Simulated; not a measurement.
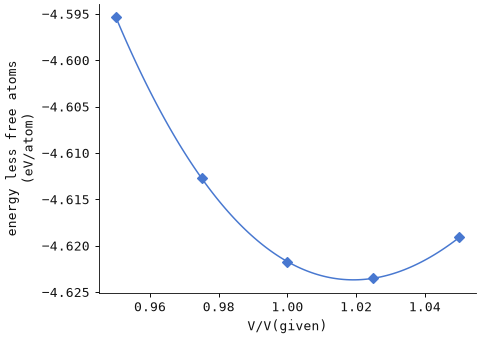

Plotted: energy less free atoms against V/V(given).

Calculation: periodic Kohn-Sham DFT of a crystal at fixed atoms, scaled to the stated factor times the given cell; pressure positive in compression, energy less spherical unpolarised free atoms. Level: PBE.

> For which of these solids was it computed?
A. LiPt, P-6m2 (No. 187), 13.6 Å³/atom
B. Se, P6_3/mmc (No. 194), 22.4 Å³/atom
C. ScPt, Pm-3m (No. 221), 17.8 Å³/atom

A, LiPt: energy less free atoms from −4.6235 eV/atom to −4.5953 eV/atom, V0 13.88 Å³/atom, B0 123 GPa. The others give: Se, energy less free atoms from −3.1320 eV/atom to −3.1137 eV/atom, V0 22.4 Å³/atom, B0 66.1 GPa; ScPt, energy less free atoms from −6.5532 eV/atom to −6.5072 eV/atom, V0 18.04 Å³/atom, B0 137 GPa.

For LiPt, limits of the calculation: no spin-orbit coupling on heavy atoms; the atomic fractions, and in a volume scan the shape, are frozen while scaling, which makes layered, chain and framework solids too stiff.

For ScPt, limits of the calculation: no spin-orbit coupling on heavy atoms.

For Se, limits of the calculation: the atomic fractions, and in a volume scan the shape, are frozen while scaling, which makes layered, chain and framework solids too stiff.

Run times: 15 timed runs behind this (inputs of 2 atoms) took 17 to 62 s of wall time each (median 31 s), on one thread of Intel Xeon 6975P-C (Granite Rapids) or Intel Xeon Platinum 8259CL (Skylake/Cascade Lake). The hosts were shared, so the times are rough. The program was a development build.
